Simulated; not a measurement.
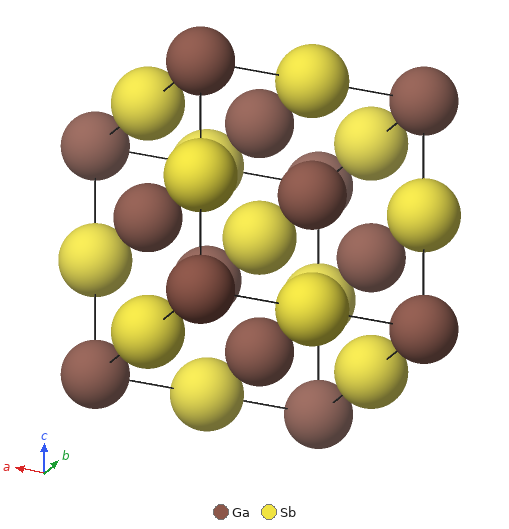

View from a general direction, drawn as a spheres-only model. Atoms at the boundary of the conventional unit cell (the box) are drawn once for each face, edge or corner they touch.

GaSb, space group Fm-3m (No. 225), a = 5.11 Å, b = 5.11 Å, c = 5.11 Å, α = 90.00°, β = 90.00°, γ = 90.00°.

Method used: DFT r2SCAN, scalar-relativistic, plane waves, PAW. It ran with a basis cut at 500 eV, k-points about 0.15 Å⁻¹ apart, Gaussian smearing of 0.1 eV, no spin polarisation.

Is the electronic structure metallic or gapped?

No gap: in this calculation bands cross the Fermi level.

Under what pressure is the structure?

The computed pressure is 49.6 GPa (compressed: it would expand).

The initial geometry was a structure listed in the Materials Project, with elements exchanged, so it need not be a known form of the compound. The cell was then strained or its atoms displaced on purpose. The program was used for an electronic-structure calculation on it.

At this level of theory the cell isn't at rest (compressed, at 50 GPa), so its distances can differ from those at equilibrium, the more so the softer the solid.

The r2SCAN single point behind this (2 atoms in its input) took 16 s on one thread (processor not recorded). Command: `dft run input.yaml --threads 1 --pin off --max-ram 2560MiB --backend cpu --events-out ev --progress --plain --runs-dir out`. The program was a development build.
